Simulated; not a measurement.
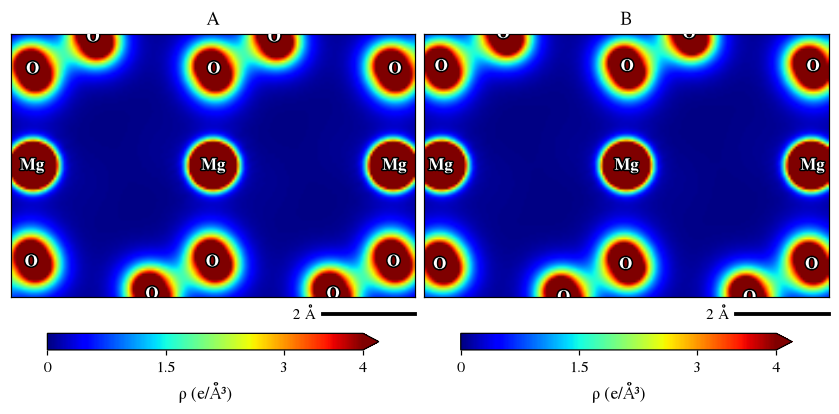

MgO$_{2}$. The valence electron density of two cells that differ in size, on the (101̄) plane of each (indices in the axes of the calculation cell), at one length scale and on one colour scale; one has 10.2 and the other 11.0 Å³ an atom.

The calculation used Kohn-Sham DFT of a periodic cell, PBEsol, built-in PAW.

In a PAW calculation such maps are meaningful between the atoms, not at the nuclei.

The larger cell:

```yaml
crystal:
  lattice:
    - [1.63623, 0.94468, 3.56251]
    - [-1.63623, 0.94468, 3.56251]
    - [0.00000, -1.88936, 3.56251]
  atoms:
    - { symbol: Mg, position: [0.00000, 0.00000, 0.00000] }
    - { symbol: O, position: [0.57121, 0.57121, 0.57121] }
    - { symbol: O, position: [0.42879, 0.42879, 0.42879] }
```

The smaller cell: a = 3.928 Å, b = 3.928 Å, c = 3.928 Å, α = 47.88°, β = 47.88°, γ = 47.88°.

Q: Which is the denser cell? Describe the effect of the change.

A: Panel A is the smaller cell, by 8 % in volume. From the larger cell to the smaller, the shortest Mg–O contact goes from 2.15 to 2.09 Å, and the density at its midpoint from 0.31 to 0.34 e/Å³; O–O goes from 1.52 to 1.48 Å, and the density at its midpoint from 1.6 to 1.7 e/Å³; the pressure goes from −11 to −2.3 GPa; the Kohn–Sham gap goes from 1.9 eV to 2.4 eV.

Of two timed runs behind this (PBEsol single point; inputs of 3 atoms), the shorter needed 2.6 s of wall time and the longer 2.7 s, on one thread of Intel Xeon at 2.3 GHz. Launch command: `dft run input.yaml --threads 1 --pin off --max-ram 3584MiB --backend cpu --events-out ev --progress --plain --runs-dir out`. The hosts were shared, so the times are rough. The program was a development build.
